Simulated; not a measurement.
Convergence test: the smearing width is varied and all else is held.
System: AlNi3 (Fm-3m, 4 atoms in the cell).
Method: DFT PBE, scalar-relativistic, plane waves, PAW; cutoff 420 eV, 14×14×14 k-mesh, no spin polarisation, Methfessel–Paxton smearing.
ΔE is the free energy less its value at the smallest setting, 0.01 eV.
Dashed lines or grey bands mark the tolerance: 1 meV/atom.
Values: 0.5 eV, 0.3 eV, 0.05 eV and 0.01 eV.

**How do the results converge (to 1 meV/atom)?**

The free energy is within 1 meV/atom of the smallest setting's value from 0.05 eV down. It is off by 16 meV/atom at 0.5 eV and 3.1 meV/atom at 0.3 eV (always above it).

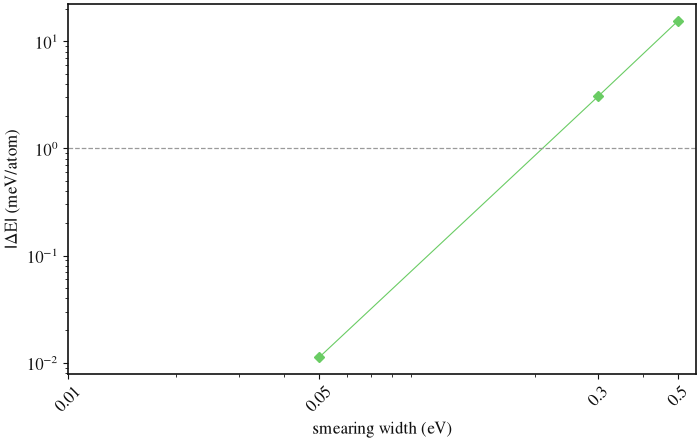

Time and hardware: 4 timed runs behind this (PBE single point; inputs of 4 atoms) needed 6.7 to 8.4 s of wall time each, on one thread of Intel Xeon at 2.7 GHz. The hosts were shared with other jobs. The program was a development build.
